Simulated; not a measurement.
System: ScAg4, space group I4/m (No. 87), 5 atoms in the primitive cell. The cell is scaled at fixed shape and fractional positions; at the middle volume, a = 6.574 Å, c = 4.069 Å (tetragonal axes). Method: PBE, built-in PAW, no spin polarisation, no spin-orbit coupling, 8×8×8 k mesh, 420 eV cutoff, Fermi-Dirac smearing of 0.05 eV.

It is a metal. At 17.58 Å³/atom some levels near the Fermi level are N single above at +0.92 eV, Γ single above at +0.23 eV and N single below at −0.40 eV (named by k point, degeneracy and side).

How does each level move against the Fermi level from 16.53 Å³/atom to 18.64 Å³/atom?

N single above goes from +1.00 to +0.85 eV, Γ single above stays near +0.23 eV and N single below goes from −0.50 to −0.32 eV.

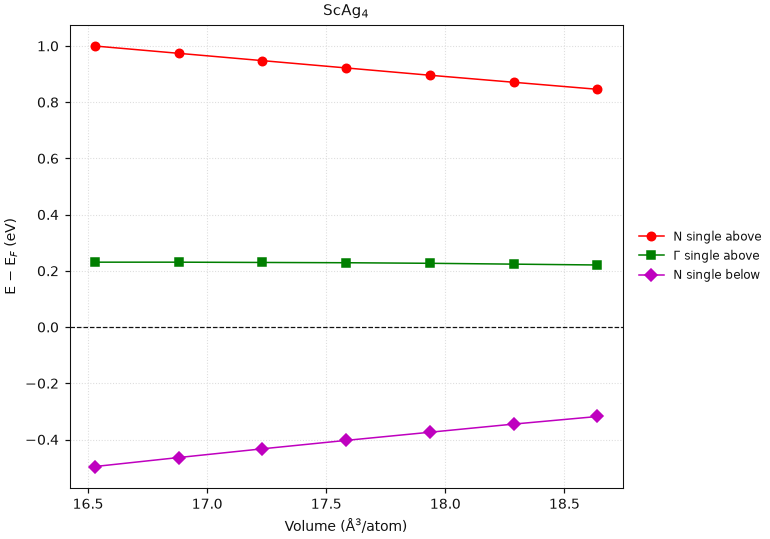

Levels at named k points against volume, from the Fermi level of each run. Each is named by its point, its degeneracy (spin aside) and its side of the Fermi level at the middle volume, where it is the nearest level on that side.

```csv
volume,N single above (eV),Γ single above (eV),N single below (eV)
16.53 Å³/atom,1.00,0.23,−0.50
16.88 Å³/atom,0.97,0.23,−0.46
17.23 Å³/atom,0.95,0.23,−0.43
17.58 Å³/atom,0.92,0.23,−0.40
17.94 Å³/atom,0.90,0.23,−0.37
18.29 Å³/atom,0.87,0.22,−0.34
18.64 Å³/atom,0.85,0.22,−0.32
```

The Fermi level is that of this mesh and smearing. The pressure runs from 12 to −2 GPa along the series.

Cost: 7 timed runs behind this (PBE single point; inputs of 5 atoms) took 5.5 to 7.9 s of wall time each (median 6.2 s), on 2 threads of Arm Neoverse V2. Launch command: `dft run input.yaml --threads 2 --pin off --max-ram 5120MiB --backend cpu --events-out ev --progress --plain --runs-dir out`. The hosts were shared, and the program was a development build.
